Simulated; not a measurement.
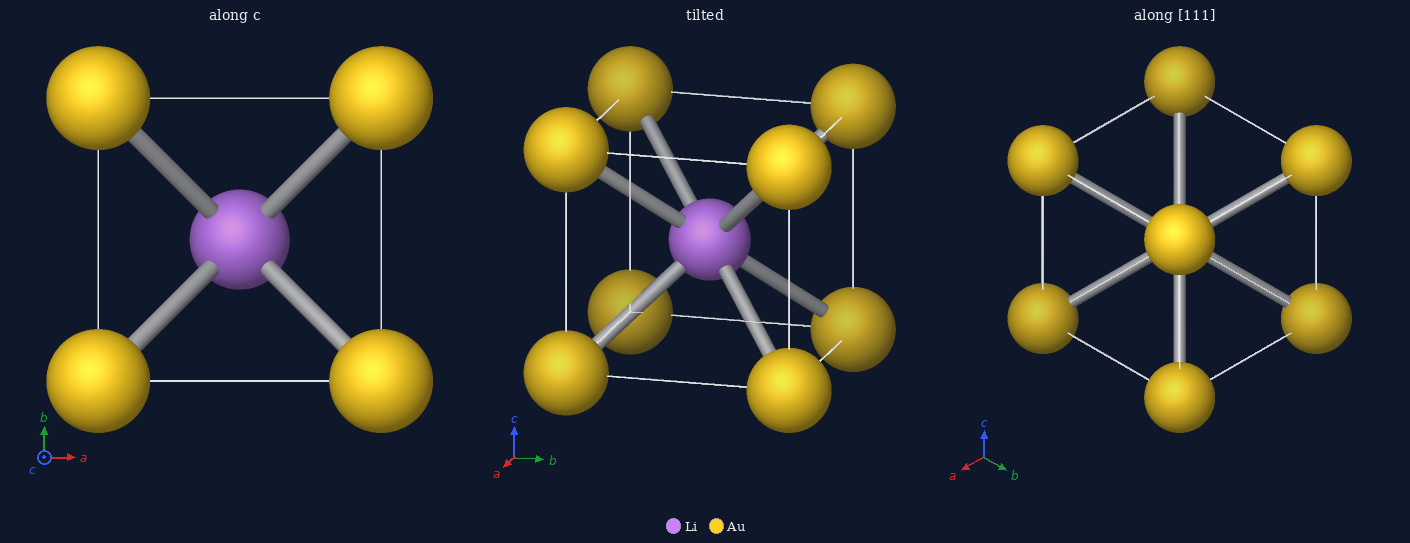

Crystal structure, ball-and-stick style, seen along the c axis, slightly off an axis and along [111]. The conventional unit cell is outlined; an atom on or near a face, edge or corner is repeated at each equivalent position. Cell: a = 3.122 Å, b = 3.122 Å, c = 3.122 Å, α = 90.00°, β = 90.00°, γ = 90.00°.

What structure is drawn here?

Composition: LiAu. The structure has Pm-3m (No. 221) symmetry and a primitive cubic lattice. This arrangement goes by the name caesium chloride (CsCl, B2) type. The cell has 2 atoms, namely 1 Li, 1 Au. Li bonds to eight Au in a cubic arrangement at about 2.7 Å. The coordination shell of Au holds eight Li in a cubic arrangement at about 2.7 Å. The bonds build a three-dimensional framework.

Starting structure: a measured structure from the Crystallography Open Database, with elements exchanged, so it need not be a known form of the compound. The final geometry of a relaxation with DFT PBE, scalar-relativistic, plane waves, PAW is shown.

Time and hardware: the PBE cell relaxation behind this (2 atoms in its input) took 2.4 s of wall time on one thread (processor not recorded). The program was a development build.
